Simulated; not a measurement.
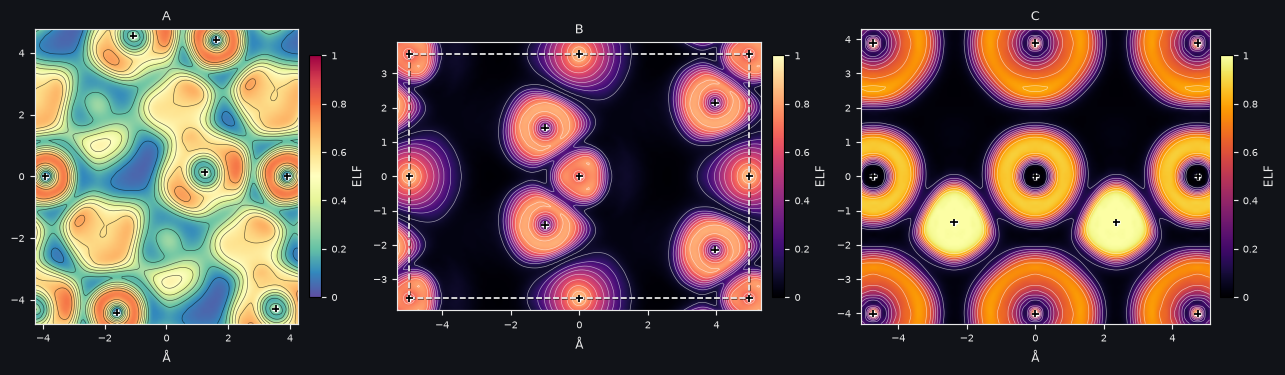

The ELF of 3 systems, each on a plane through atoms (crosses mark nuclei in the plane).

Computed with DFT, PBE, plane waves, PAW.

System 1: NbAs₂, the (110) plane of the conventional cell. Space group C2/m; started from the measured structure prototype, which need not be the ambient phase.

```
Nb As
1.0
     9.37385    0.00000   -0.01764
     0.00000    3.41814    0.00000
    -3.84613    0.00000    6.83000
Nb As
4 8
Direct
  0.15751 0.00000 0.19656
  0.65751 0.50000 0.19656
  0.34249 0.50000 0.80344
  0.84249 0.00000 0.80344
  0.40532 0.00000 0.10513
  0.90532 0.50000 0.10513
  0.09468 0.50000 0.89487
  0.59468 0.00000 0.89487
  0.35946 0.50000 0.47130
  0.85946 0.00000 0.47130
  0.14054 0.00000 0.52870
  0.64054 0.50000 0.52870
```

System 2: VAg₃O₄, the (110) plane of the conventional cell. Space group I-42m; started from the measured structure prototype, which need not be the ambient phase; computed without spin polarisation.

System 3: BaHI, the (100) plane of the conventional cell. Space group P4/nmm; started from the measured structure prototype, which need not be the ambient phase.

```
Ba H I
1.0
     4.73664    0.00000    0.00000
     0.00000    4.73664    0.00000
     0.00000    0.00000    7.89948
Ba H I
2 2 2
Direct
  0.00000 0.50000 0.17019
  0.50000 0.00000 0.82981
  0.00000 0.00000 0.00000
  0.50000 0.50000 0.00000
  0.00000 0.50000 0.66198
  0.50000 0.00000 0.33802
```

**Match each panel to its system.**

Panel A is system 1, NbAs₂: the plane holds Nb and As. Nb–As (2.69 Å): the ELF is about 0.55 at the midpoint. Panel B is system 2, VAg₃O₄: the plane holds V, Ag and O. V–O (1.74 Å): the ELF peaks at about 0.80 in the valence shell of O, 0.5 Å from its nucleus, and is about 0.30 at the midpoint (no shared electron pair shows on this line). Panel C is system 3, BaHI: the plane holds Ba, H and I. Ba–H (2.72 Å): the ELF climbs to about 1 towards the hydrogen.

Wall time of the runs: PBE band structure (6 atoms), 12 s; PBE relaxation (2 runs, 6 to 8 atoms), 28 to 49 s each. They ran on 2 threads of AMD EPYC 7R13 (Zen 3). Launch command of the longest: `dft run input.yaml --threads 2 --pin off --max-ram 29491MiB --backend cpu --events-out ev --progress --plain --runs-dir out`. The times give a sense of scale, and aren't a controlled comparison. The hosts were shared, so the times are rough. The program was a development build.
